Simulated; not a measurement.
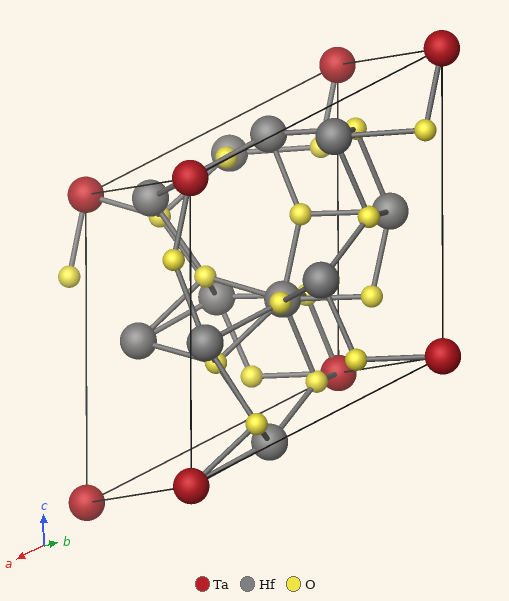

We look at a ball-and-stick model of the crystal from a general direction. The frame is the simulation cell; atoms at its boundary are shown with their periodic copies.

- Chemical formula Hf7TaO16.
- Apart from translations it has no symmetry (space group P1).
- The cell has 24 atoms, namely 7 Hf, 1 Ta, 16 O.
- Around each Ta lie seven O. The Hf atoms are each bonded to seven O. Not all metal-metal contacts are counted.
- The bonds build a three-dimensional framework.

Starting structure: a structure listed in the Materials Project, repeated into a supercell with a point defect put in. The atoms were relaxed in a fixed cell with DFT PBE, scalar-relativistic, plane waves, PAW.

Cost: the PBE relaxation behind this (24 atoms in its input) took 33 s of wall time on 8 threads of Arm Neoverse V2, with a peak memory of 1.3 GiB. The host was shared, and the program was a development build.
